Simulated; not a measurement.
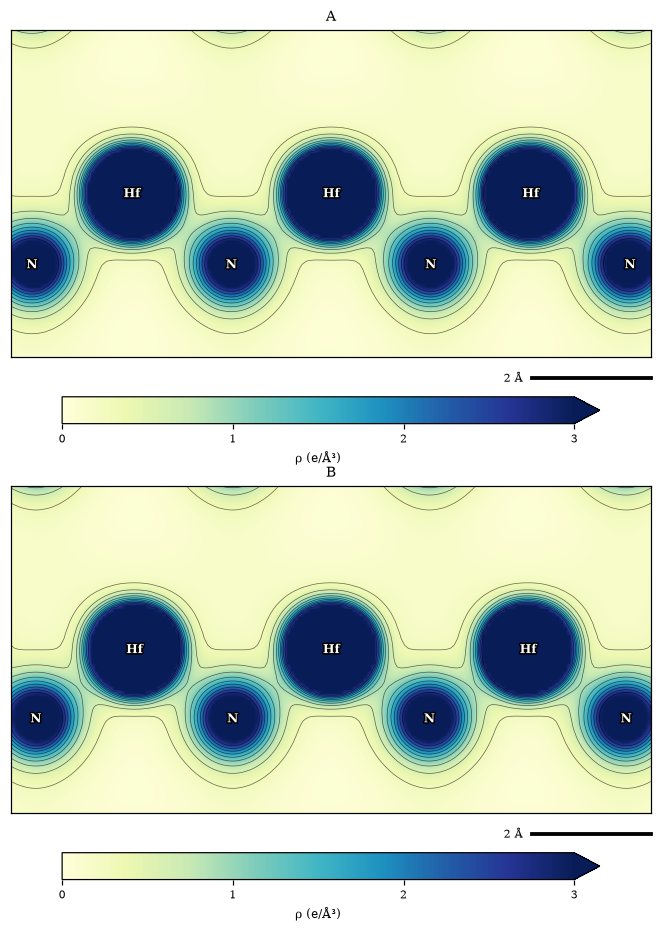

HfN. The valence charge density (pseudo) of two cells that differ in size and shape, on the (101̄) plane of each (indices in the axes of the calculation cell), at one length scale and on one colour scale: A has 13.4 Å³ an atom and B 12.7.

A structure from a database of computed crystals, not necessarily the ambient phase; computed without spin polarisation.

The calculation used DFT r2SCAN, scalar-relativistic, plane waves, PAW.

In a PAW calculation such maps are meaningful between the atoms, not at the nuclei.

The larger cell:

```
CELL_PARAMETERS angstrom
0.00000 2.39345 2.33208
2.39345 0.00000 2.33208
2.39345 2.39345 0.00000
ATOMIC_POSITIONS crystal
Hf 0.00000 0.00000 0.00000
N 0.75000 0.75000 0.75000
```

The smaller cell: a = 3.298 Å, b = 3.298 Å, c = 3.298 Å, α = 60.00°, β = 60.00°, γ = 60.00°.

What changes from the larger cell to the smaller?

From the larger cell to the smaller, the shortest Hf–N contact goes from 2.06 to 2.02 Å, and the density at its midpoint from 0.88 to 0.96 e/Å³; the pressure goes from 22 to 39 GPa.

Timing: of two timed runs behind this (r2SCAN single point; inputs of 2 atoms), the shorter took 33 s of wall time and the longer 75 s, on one thread of Intel Xeon at 2.5 GHz (Skylake/Cascade Lake). The hosts were shared, so the times are rough. The program was a development build.
